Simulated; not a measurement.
**AgSbTe$_{2}$: a changed input and its effect**

System: AgSbTe$_{2}$ (R-3m, 4 atoms in the cell).
Method of the first run: DFT PBE, scalar-relativistic, plane waves, PAW, no spin polarisation.

The structure derives from an entry of the Crystallography Open Database. Text and figures count atoms from 1; the logs count them from 0 in places.

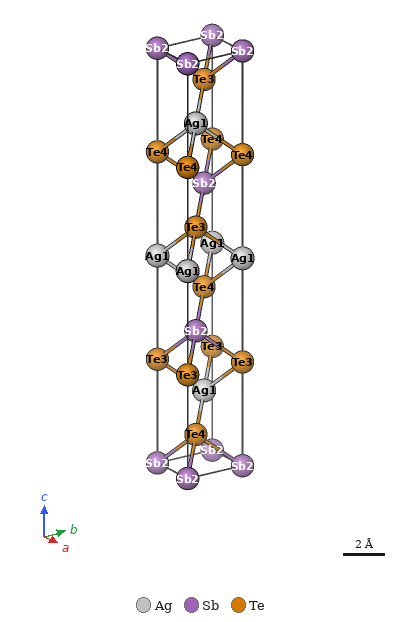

The structure as given in the input (ball-and-stick view of the cell 3 times as large as that of the calculation, set on its symmetry axes, seen slightly off an axis; atoms are numbered from 1 in the order of the input).

### Input file, the first run
```yaml
crystal:
  lattice:
    - [2.1449, 1.2383585924, 7.0053333333]
    - [-2.1449, 1.2383585924, 7.0053333333]
    - [0.0, -2.4767171848, 7.0053333333]
  atoms:
    - { symbol: Ag, position: [0.5, 0.5, 0.5] }
    - { symbol: Sb, position: [0.0, 0.0, 0.0] }
    - { symbol: Te, position: [0.24998, 0.24998, 0.24998] }
    - { symbol: Te, position: [0.75002, 0.75002, 0.75002] }
basis:
  ecutwfc: 420
  fft_grid_basis: typed
kpoints:
  mp_grid: { grid: [9, 9, 9] }
hamiltonian:
  xc: pbe
scf:
  occupations: { method: gaussian, width: 0.05 }
output:
  forces: true
  stress: true
  eigenvalues: true
  bader: true
  write_density: true
  volumetric_format: npy
  elf: true
```

Launched with:
```bash
dft run input.yaml --threads 1 --pin off --max-ram 2560MiB --backend cpu --events-out ev --progress --plain --runs-dir out
```

Hardware: 1 thread of Arm Neoverse V1, 24 GiB of memory available, shared host.

### Output, shortened to warnings, some set-up lines, iterations and results (the first run)
```
Basis set: ecut = 420 eV, 2171 PW (Γ), exchange–correlation on 100×100×100 points (8 copies of the dense FFT grid, shifted against one another)
Symmetry: 12 space group operations
k-points: 85 of 729
Initial density: superposition of atomic densities (neutral atoms: chi_scale 0, normalization atom), corrected by the library's trained network
[...]
SCF iter   1: F=—  HF=-28035.231917 eV  |F-HF|=—  |Δ(HF+E_count)|=         —  Δρ=1.13e-3  dr2=2.22e-3  ethr=1.77e-3  ⟨swp⟩=7.9  Hψ=14589  notcnv=0  defer=20
SCF iter   2: F=—  HF=-28035.232165 eV  |F-HF|=—  |Δ(HF+E_count)|=   2.47e-4  Δρ=3.01e-4  dr2=2.24e-4  ethr=3.36e-6  ⟨swp⟩=3.0  Hψ=6668  notcnv=0  defer=87
SCF iter   3: F=—  HF=-28035.232135 eV  |F-HF|=—  |Δ(HF+E_count)|=   3.00e-5  Δρ=1.97e-4  dr2=6.43e-5  ethr=3.39e-7  ⟨swp⟩=2.0  Hψ=5701  notcnv=0  defer=87
SCF iter   4: F=—  HF=-28035.232050 eV  |F-HF|=—  |Δ(HF+E_count)|=   8.50e-5  Δρ=3.01e-5  dr2=6.40e-7  ethr=9.74e-8  ⟨swp⟩=2.0  Hψ=5694  notcnv=0  defer=87
SCF iter   5: F=—  HF=-28035.232050 eV  |F-HF|=—  |Δ(HF+E_count)|=   3.50e-7  Δρ=1.02e-5  dr2=1.14e-7  ethr=9.69e-10  ⟨swp⟩=2.0  Hψ=6038  notcnv=0  defer=87
SCF iter   6: F=-28035.232050 eV  HF=-28035.232050 eV  |F-HF|=2.75e-9  |Δ(HF+E_count)|=   1.54e-8  Δρ=3.34e-6  dr2=1.17e-8  ethr=1.52e-10  ⟨swp⟩=10.1  Hψ=15099  notcnv=0
SCF 1 converged in 6 iterations: F = -28035.232050 eV  dr2 = 1.17e-8
SCF converged after 6 iterations
Free energy (F): -28035.232050 eV
Harris-Foulkes:  -28035.232050 eV  (|F-HF|=2.75e-9)
Internal energy: -28035.230359 eV  (E = F + TS)
E sigma→0 (E₀):  -28035.231205 eV
Entropy (-TS):   -0.001691 eV (-0.423 meV/atom)
Fermi energy:    10.840500 eV
--- Per-component energies (eV) ---
  E_band       = -973.677180
  E_kinetic    = 1095.817305
  E_local      = -6763.360840  (includes V_loc(G=0)·N_el)
  E_nonlocal   = -177.354662
  E_hartree    = 3538.152748
  E_xc         = -571.548010
  E_vxc        = -538.868524  (∫ρ·V_xc dr)
  E_paw        = -17802.494436  (= ΣΔE_a)
  E_vpaw       = -1666.218023  (= ΣTr[D̂ρ^β])
  E_aug_tail   = -0.000024  (compensation charges beyond the density's cutoff)
  E_ewald      = -7354.442440
  E_smearing   = -0.001691  (= −TS)
  E_closure    = -0.000000  (closes the sum)
  Σ components = -28035.232050   (vs F -28035.232050, Δ=0.00e0)
--- Forces (eV/Å), atoms counted from 1 ---
  atom   1  Ag    -0.00000000     0.00000000     0.00000000
  atom   2  Sb    -0.00000000    -0.00000000     0.00000000
  atom   3  Te    -0.00000000     0.00000000    -0.59091313
  atom   4  Te     0.00000000    -0.00000000     0.59091313
  max |Σ_I F_I| component: 1.11e-16 eV/Å
--- Stress (GPa, compression-positive) ---
        2.403611       0.000000      -0.000000
        0.000000       2.403611      -0.000000
       -0.000000      -0.000000       1.959458
  P = ⅓ Tr σ = 2.2556 GPa (22.556 kbar)
--- Bader charges: 4 sites ---
  site symbol  charge [e]  shift [e]
     0     Ag      0.1295     0.0000
     1     Sb      0.5537     0.0000
     2     Te     -0.3416     0.0000
     3     Te     -0.3416     0.0000
  estimated error of the sums over rays = 4.7e-4 e
```

The second run used a changed input.

### The two runs side by side

```csv
quantity,the first run,the second run
outcome,converged,converged
free energy per atom (eV),−7008.8080,−7008.8018
"energy per atom, smearing taken to zero (eV)",−7008.8078,−7008.8016
gap on the mesh (eV),0.00,0.00
pressure (GPa),2.26,2.48
largest force (eV/Å),0.591,0.762
SCF iterations,6,6
irreducible k-points,85,365
plane waves at Γ,2171,2171
wall time (shared host),42 s,2.5 min
```

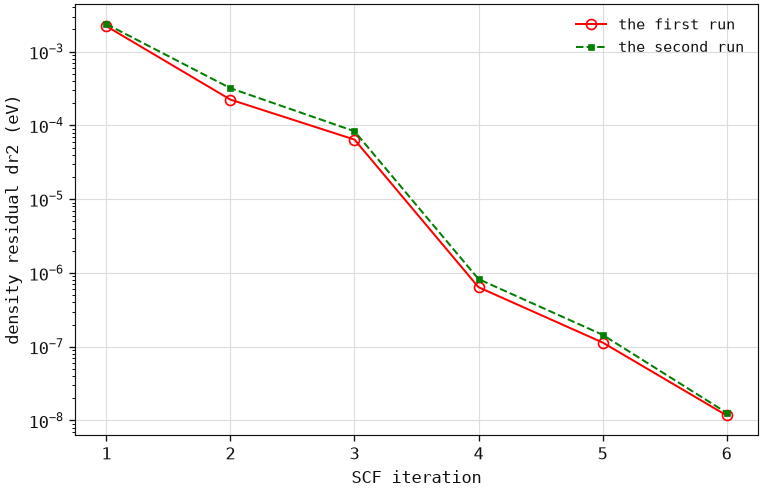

Convergence of the two runs: density residual dr2 against the SCF iteration. The first run takes 6 iterations in all, and the second run takes 6.

Which change of the input explains these differences?

The change (lines with − go, lines with + come):
```diff
-    - { symbol: Te, position: [0.75002, 0.75002, 0.75002] }
+    - { symbol: Te, position: [0.7386602855, 0.7548376086, 0.7517349721] }
-  elf: true
```

With the same functional and potentials, the second run lies 6.2 meV per atom higher. The pressure goes from 2.26 to 2.48 GPa. The largest force goes from 0.591 to 0.762 eV/Å. The number of SCF iterations is the same. The irreducible k-points go from 85 to 365. On the same kind of shared host the second run took about 3.6 times as long.

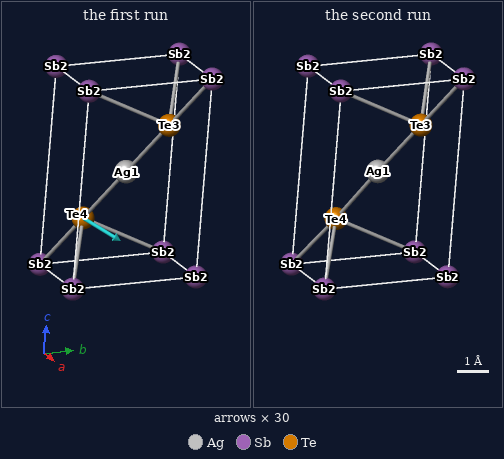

The two input geometries at one scale (ball-and-stick view of the reduced cell, seen slightly off an axis). The teal arrows on the first give the shifts of the atoms relative to the cell, magnified 30 times. The atom that moves furthest is Te4 (0.050 Å). Sb and Ag stay in place. The lattice vectors keep their values. Among the contacts that change: Ag1–Te4 3.033 → 3.082 Å, Sb2–Te4 3.034 → 2.985 Å.

### Output, shortened to warnings, some set-up lines, iterations and results (the second run)
```
Basis set: ecut = 420 eV, 2171 PW (Γ), exchange–correlation on 100×100×100 points (8 copies of the dense FFT grid, shifted against one another)
Symmetry: 1 space group operations
k-points: 365 of 729 (time reversal used)
Initial density: superposition of atomic densities (neutral atoms: chi_scale 0, normalization atom), corrected by the library's trained network
[...]
SCF iter   1: F=—  HF=-28035.207084 eV  |F-HF|=—  |Δ(HF+E_count)|=         —  Δρ=1.16e-3  dr2=2.37e-3  ethr=1.77e-3  ⟨swp⟩=7.9  Hψ=63217  notcnv=0  defer=92
SCF iter   2: F=—  HF=-28035.207361 eV  |F-HF|=—  |Δ(HF+E_count)|=   2.77e-4  Δρ=3.40e-4  dr2=3.20e-4  ethr=3.60e-6  ⟨swp⟩=3.0  Hψ=28735  notcnv=0  defer=403
SCF iter   3: F=—  HF=-28035.207306 eV  |F-HF|=—  |Δ(HF+E_count)|=   5.47e-5  Δρ=2.05e-4  dr2=8.34e-5  ethr=4.85e-7  ⟨swp⟩=2.0  Hψ=24513  notcnv=0  defer=403
SCF iter   4: F=—  HF=-28035.207216 eV  |F-HF|=—  |Δ(HF+E_count)|=   8.99e-5  Δρ=3.24e-5  dr2=8.25e-7  ethr=1.26e-7  ⟨swp⟩=2.0  Hψ=24501  notcnv=0  defer=403
SCF iter   5: F=—  HF=-28035.207217 eV  |F-HF|=—  |Δ(HF+E_count)|=   6.01e-7  Δρ=1.09e-5  dr2=1.45e-7  ethr=1.25e-9  ⟨swp⟩=2.0  Hψ=25608  notcnv=0  defer=403
SCF iter   6: F=-28035.207217 eV  HF=-28035.207217 eV  |F-HF|=3.97e-9  |Δ(HF+E_count)|=   2.45e-8  Δρ=3.16e-6  dr2=1.27e-8  ethr=1.52e-10  ⟨swp⟩=10.4  Hψ=66212  notcnv=0
SCF 1 converged in 6 iterations: F = -28035.207217 eV  dr2 = 1.27e-8
SCF converged after 6 iterations
Free energy (F): -28035.207217 eV
Harris-Foulkes:  -28035.207217 eV  (|F-HF|=3.97e-9)
Internal energy: -28035.205732 eV  (E = F + TS)
E sigma→0 (E₀):  -28035.206474 eV
Entropy (-TS):   -0.001485 eV (-0.371 meV/atom)
Fermi energy:    10.839947 eV
--- Per-component energies (eV) ---
  E_band       = -973.432423
  E_kinetic    = 1096.028679
  E_local      = -6755.863727  (includes V_loc(G=0)·N_el)
  E_nonlocal   = -177.250445
  E_hartree    = 3534.462337
  E_xc         = -571.600643
  E_vxc        = -538.935538  (∫ρ·V_xc dr)
  E_paw        = -17802.573858  (= ΣΔE_a)
  E_vpaw       = -1666.337176  (= ΣTr[D̂ρ^β])
  E_aug_tail   = -0.000025  (compensation charges beyond the density's cutoff)
  E_ewald      = -7358.408050
  E_smearing   = -0.001485  (= −TS)
  E_closure    = -0.000000  (closes the sum)
  Σ components = -28035.207217   (vs F -28035.207217, Δ=0.00e0)
--- Forces (eV/Å), atoms counted from 1 ---
  atom   1  Ag    -0.00330735    -0.00026178     0.00538693
  atom   2  Sb    -0.04548322    -0.01733184    -0.11077852
  atom   3  Te    -0.06258554    -0.02294531    -0.64734645
  atom   4  Te     0.11137441     0.04053834     0.75273234
  max |Σ_I F_I| component: 5.70e-6 eV/Å
--- Stress (GPa, compression-positive) ---
        2.705340       0.218512       0.336664
        0.218512       2.544282       0.126769
        0.336664       0.126769       2.179270
  P = ⅓ Tr σ = 2.4763 GPa (24.763 kbar)
--- Bader charges: 4 sites ---
  site symbol  charge [e]  shift [e]
     0     Ag      0.1329     0.0000
     1     Sb      0.5596     0.0000
     2     Te     -0.3467     0.0000
     3     Te     -0.3458     0.0000
  estimated error of the sums over rays = 4.6e-4 e
```
